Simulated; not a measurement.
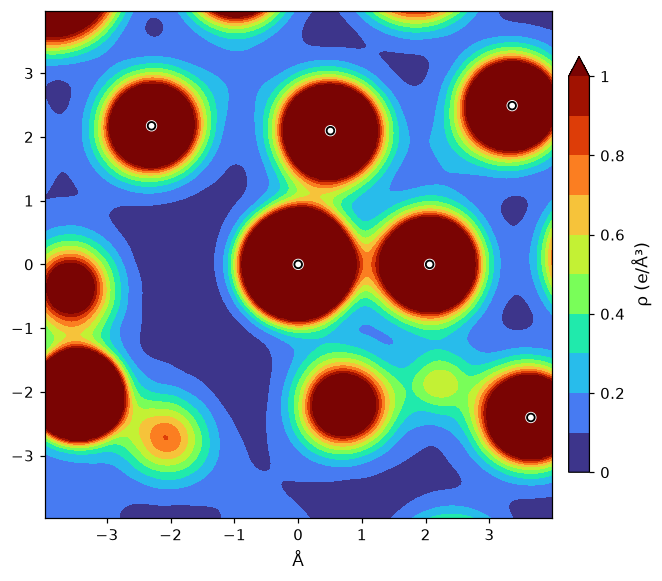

A point defect in BaTiO3, in a 40-site supercell (relaxed): valence pseudo-density, on a plane through the defect site (centre) and two of its neighbours; periodic copies of the defect may show near the edges. Circles mark nuclei.

Host space group Amm2; k mesh 2×2×2, Gaussian smearing of 0.05 eV; spin-polarised. Periodic copies of the defect are only 8.0 Å apart, so its states may overlap. The defect started at one place with small seeded moments; other sites and spin states weren't tried.

These are results of DFT PBE, scalar-relativistic, plane waves, PAW, not measurements.

### Which defect is it: interstitial Li, Zr on a barium site or interstitial H?

Zr on a barium site: the site holds an atom whose density differs from that of its host twins. Counted by group (filled d shells left out), the cell holds 2 valence electrons more than the perfect one, and no moment.

Cost: 3 timed runs behind this (inputs of 40 atoms) took 9.3 s to 14 min of wall time each, on 4 threads of Arm Neoverse V2. The machines were shared, so the times are rough. The program was a development build.
